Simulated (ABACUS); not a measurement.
Electronic-structure run, with input and output: Ge (part 1 of 2)

- system: Ge (Fd-3m, 2 atoms in the cell)
- method: Kohn-Sham DFT of a periodic cell, BLYP, SPMS ONCV 1.0 PBE, no spin polarisation (ABACUS 3.10.1)

The structure derives from an entry of the Crystallography Open Database.

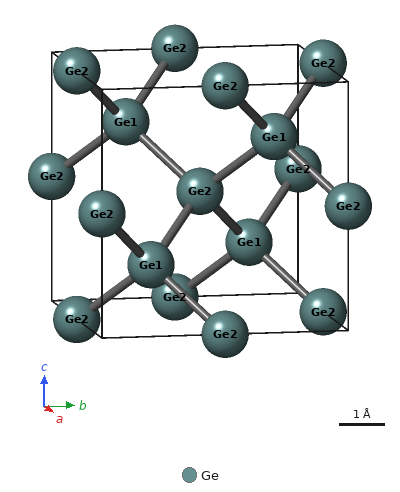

Fig. 1: The input geometry (ball-and-stick view of the cell 4 times as large as that of the calculation, set on its symmetry axes, seen slightly off an axis; atoms are numbered from 1 in the order of the input). Near neighbours in the crystal (not all of them lie inside the picture): Ge has 4 Ge at 2.45 Å.

Input file:
```
INPUT_PARAMETERS
suffix              Ge
calculation         scf
basis_type          pw
pseudo_dir          ./
symmetry            1
dft_functional      GGA_X_B88+GGA_C_LYP
ecutwfc             79
pseudo_rcut         10
nspin               1
nbands              24
ks_solver           dav
smearing_method     fd
smearing_sigma      0.00367493
scf_thr             1e-08
scf_nmax            100
mixing_type         broyden
mixing_beta         0.7
cal_force           1
cal_stress          1
out_chg             1
out_pot             2
out_elf             1
```

File STRU:
```
ATOMIC_SPECIES
Ge 72.6300 32_Ge_14_2.2_2.3_pbe_n_v1.0.upf

LATTICE_CONSTANT
1.8897261246

LATTICE_VECTORS
0.0000000000 2.8289100000 2.8289100000
2.8289100000 0.0000000000 2.8289100000
2.8289100000 2.8289100000 0.0000000000

ATOMIC_POSITIONS
Cartesian

Ge
0.0
2
4.2433650000 4.2433650000 4.2433650000 1 1 1
2.8289100000 2.8289100000 2.8289100000 1 1 1
```

File KPT:
```
K_POINTS
0
Gamma
6 6 6 0 0 0
```

Machine: 4 threads of Intel Xeon (Granite Rapids), 16 GiB of memory available, shared host.

Launched with:
```bash
OMP_NUM_THREADS=1 mpirun -np 4 abacus > log
```

Log:
```
ABACUS v3.10.1

               Atomic-orbital Based Ab-initio Computation at UStc

 ------------------------------------------------------------------------------------

 READING GENERAL INFORMATION
                           global_out_dir = OUT.Ge/
                           global_in_card = INPUT
                               pseudo_dir = ./
                              orbital_dir =
                                    DSIZE = 4
                                    GSIZE = 1

 READING UNITCELL INFORMATION
                                    ntype = 1
                  lattice constant (Bohr) = 1.88973
              lattice constant (Angstrom) = 1

 READING ATOM TYPE 1
                               atom label = Ge
                      L=0, number of zeta = 1
                      L=1, number of zeta = 1
                      L=2, number of zeta = 1
             number of atom for this type = 2

                        TOTAL ATOM NUMBER = 2
CARTESIAN COORDINATES ( UNIT =       1.889726124600 Bohr ).
    atom                   x                   y                   z     mag                  vx                  vy                  vz
tauc_Ge1            4.2433650000        4.2433650000        4.2433650000  0.0000        0.0000000000        0.0000000000        0.0000000000
tauc_Ge2            2.8289100000        2.8289100000        2.8289100000  0.0000        0.0000000000        0.0000000000        0.0000000000

                          Volume (Bohr^3) = 305.551
                             Volume (A^3) = 45.278

 Lattice vectors: (Cartesian coordinate: in unit of a_0)
                   +0            +2.82891            +2.82891
             +2.82891                  +0            +2.82891
             +2.82891            +2.82891                  +0
 Reciprocal vectors: (Cartesian coordinate: in unit of 2 pi/a_0)
            -0.176747           +0.176747           +0.176747
            +0.176747           -0.176747           +0.176747
            +0.176747           +0.176747           -0.176747
 The esolver type has been set to : ksdft_pw

                PAO radial cut off (Bohr) = 10

 Read in pseudopotential file is 32_Ge_14_2.2_2.3_pbe_n_v1.0.upf
                     pseudopotential type = NC
          exchange-correlation functional = PBE
                 nonlocal core correction = 1
                        valence electrons = 14
                                     lmax = 2
                           number of zeta = 3
                     number of projectors = 6
                           L of projector = 0
                           L of projector = 0
                           L of projector = 1
                           L of projector = 1
                           L of projector = 2
                           L of projector = 2
 XC functional updated to : GGA_X_B88+GGA_C_LYP
          exchange-correlation functional = GGA_X_B88+GGA_C_LYP
     initial pseudo atomic orbital number = 18

 SETUP THE ELECTRONS NUMBER
            electron number of element Ge = 14
      total electron number of element Ge = 28
            AUTOSET number of electrons:  = 28
                           occupied bands = 14
                                   NBANDS = 24
                                   NLOCAL = 18

%%%%%%%%%%%%%%%%%%%%%%%%%%%%%%%%%%%%%%%%%%%%%%%%%%%%%%%%%%%%%%%%%%%%%%%%%%%%%%%%%%%%%%%%%%%%%%%%%%%%%%%%%%
 Warning: the number of valence electrons in pseudopotential > 4 for Ge: [Ar] 3d10 4s2 4p2
 Pseudopotentials with additional electrons can yield (more) accurate outcomes, but may be less efficient.
 If you're confident that your chosen pseudopotential is appropriate, you can safely ignore this warning.
%%%%%%%%%%%%%%%%%%%%%%%%%%%%%%%%%%%%%%%%%%%%%%%%%%%%%%%%%%%%%%%%%%%%%%%%%%%%%%%%%%%%%%%%%%%%%%%%%%%%%%%%%%

 SETUP THE PLANE WAVE BASIS
 energy cutoff for charge/potential (unit:Ry) = 316
            fft grid for charge/potential = [ 45, 45, 45 ]
                        fft grid division = [ 1, 1, 1 ]
        big fft grid for charge/potential = [ 45, 45, 45 ]
                                     nbxx = 24300
                                     nrxx = 24300

 SETUP PLANE WAVES FOR CHARGE/POTENTIAL
                    number of plane waves = 29003
                         number of sticks = 1261

 PARALLEL PW FOR CHARGE/POTENTIAL
     PROC   COLUMNS(POT)             PW
        1            316           7251
        2            313           7251
        3            316           7250
        4            316           7251
 --------------- sum -------------------
        4           1261          29003
                            number of |g| = 306
                                  max |g| = 28.584
                                  min |g| = 0.093718

----------- Double Check Mixing Parameters Begin ------------
mixing_type: broyden
mixing_beta: 0.7
mixing_gg0: 1
mixing_gg0_min: 0.1
mixing_ndim: 8
----------- Double Check Mixing Parameters End ------------

 LATTICE VECTORS: (CARTESIAN COORDINATE: IN UNIT OF A0)
                   +0            +2.82891            +2.82891
             +2.82891                  +0            +2.82891
             +2.82891            +2.82891                  +0
                       right hand lattice = 1
                                   NORM_A = 4.00068
                                   NORM_B = 4.00068
                                   NORM_C = 4.00068
                           ALPHA (DEGREE) = 60
                           BETA  (DEGREE) = 60
                           GAMMA (DEGREE) = 60

 The lattice vectors have been changed (STRU_SIMPLE.cif)

(for optimal symmetric configuration:)
                             BRAVAIS TYPE = 3
                     BRAVAIS LATTICE NAME = 03. Cubic F (face-centered)
                                    ibrav = 3
                                    IBRAV = 3
                                  BRAVAIS = FACE CENTERED CUBIC
                       LATTICE CONSTANT A = 5.65782
Original cell was already a primitive cell.
                        ROTATION MATRICES = 48
              PURE POINT GROUP OPERATIONS = 24
                   SPACE GROUP OPERATIONS = 48
                                       C2 = 3
                                       C3 = 8
                                       C4 = 0
                                       C6 = 0
                                       S1 = 6
                                       S3 = 0
                                       S4 = 6
                                       S6 = 0
                              POINT GROUP = T_d
               POINT GROUP IN SPACE GROUP = O_h

 SETUP K-POINTS
                                    nspin = 1
                   Input type of k points = Monkhorst-Pack(Gamma)
                                   nkstot = 216
                       right hand lattice = 1
(for reciprocal lattice: )
                             BRAVAIS TYPE = 2
                     BRAVAIS LATTICE NAME = 02. Cubic I (body-centered)
                                    ibrav = 2
                       right hand lattice = 1
(for k-lattice: )
                             BRAVAIS TYPE = 2
                     BRAVAIS LATTICE NAME = 02. Cubic I (body-centered)
                                    ibrav = 2
                       right hand lattice = 1
                        ROTATION MATRICES = 48
                               nkstot_ibz = 16
K-POINTS REDUCTION ACCORDING TO SYMMETRY
     IBZ    DIRECT_X    DIRECT_Y    DIRECT_Z  WEIGHT  ibz2bz
       1  0.00000000  0.00000000  0.00000000  0.0046       0
       2  0.16666667  0.16666667  0.16666667  0.0370       1
       3  0.33333333  0.33333333  0.33333333  0.0370       2
       4  0.50000000  0.50000000  0.50000000  0.0185       3
       5  0.16666667  0.16666667  0.00000000  0.0278       7
       6  0.33333333  0.33333333  0.16666667  0.1111       8
       7  0.50000000  0.50000000  0.33333333  0.1111       9
       8  0.50000000  0.33333333  0.33333333  0.1111      10
       9  0.33333333  0.16666667  0.16666667  0.0556      11
      10  0.33333333  0.33333333  0.00000000  0.0278      14
      11  0.50000000  0.50000000  0.16666667  0.1111      15
      12 -0.33333333  0.33333333  0.33333333  0.0556      16
      13  0.50000000  0.50000000  0.00000000  0.0139      21
      14  0.50000000  0.33333333  0.16666667  0.1111      51
      15  0.50000000  0.33333333 -0.33333333  0.1111      52
      16  0.50000000  0.33333333 -0.16666667  0.0556      58

                               nkstot now = 16
[... K-POINTS DIRECT COORDINATES: 16 rows ...]

           k-point number in this process = 16
       minimum distributed K point number = 16
[... stars of the k points ...]

[... K-POINTS CARTESIAN COORDINATES: 16 rows ...]

[... K-POINTS DIRECT COORDINATES: 16 rows ...]

 SETUP PLANE WAVES FOR WAVE FUNCTIONS
     energy cutoff for wavefunc (unit:Ry) = 79
              fft grid for wave functions = [ 45, 45, 45 ]
                    number of plane waves = 4645
                         number of sticks = 367

 PARALLEL PW FOR WAVE FUNCTIONS
     PROC   COLUMNS(POT)             PW
        1             91           1161
        2             92           1161
        3             92           1161
        4             92           1162
 --------------- sum -------------------
        4            367           4645

 SETUP NONLOCAL PSEUDOPOTENTIALS IN PLANE WAVE BASIS
 Ge non-local projectors:
 projector 1 L=0
 projector 2 L=0
 projector 3 L=1
 projector 4 L=1
 projector 5 L=2
 projector 6 L=2
      TOTAL NUMBER OF NONLOCAL PROJECTORS = 36

 Init Non-Local PseudoPotential table :
 Init Non-Local-Pseudopotential done.

                                     npwx = 929

 Make real space PAO into reciprocal space.
       max mesh points in Pseudopotential = 1001
     dq(describe PAO in reciprocal space) = 0.01
                                    max q = 1071

 number of pseudo atomic orbitals for Ge is 3
WARNING: norm of atomic wavefunction # 3 of atomic type Ge is 0.999795, renormalized

 -------------------------------------------
 SELF-CONSISTENT
 -------------------------------------------
                                 init_chg = atomic

 PW ALGORITHM --------------- ION=   1  ELEC=   1--------------------------------
 Notice: Threshold on eigenvalues was too large.
 hsover_error=0.28 > DRHO=0.0446205
 Origin diag ethr = 0.01
 New diag ethr = 0.000159359

 Density error is 0.0452134458326
                          Error Threshold = 0.000159358774398
----------------------------------------------------------
     Energy           Rydberg                 eV
----------------------------------------------------------
 E_KohnSham     -321.2944541594      -4371.4353123671
 E_Harris       -320.4612574983      -4360.0990902217
 E_Fermi        0.7747574884         10.5411164102
----------------------------------------------------------

 PW ALGORITHM --------------- ION=   1  ELEC=   2--------------------------------

 Density error is 0.00440445158963
                          Error Threshold = 0.000161476592259
----------------------------------------------------------
     Energy           Rydberg                 eV
----------------------------------------------------------
 E_KohnSham     -321.2950172372      -4371.4429734339
 E_Harris       -320.8616293123      -4365.5464282113
 E_Fermi        0.7950423350         10.8171059076
----------------------------------------------------------

 PW ALGORITHM --------------- ION=   1  ELEC=   3--------------------------------

 Density error is 5.17488974819e-05
                          Error Threshold = 1.57301842487e-05
```
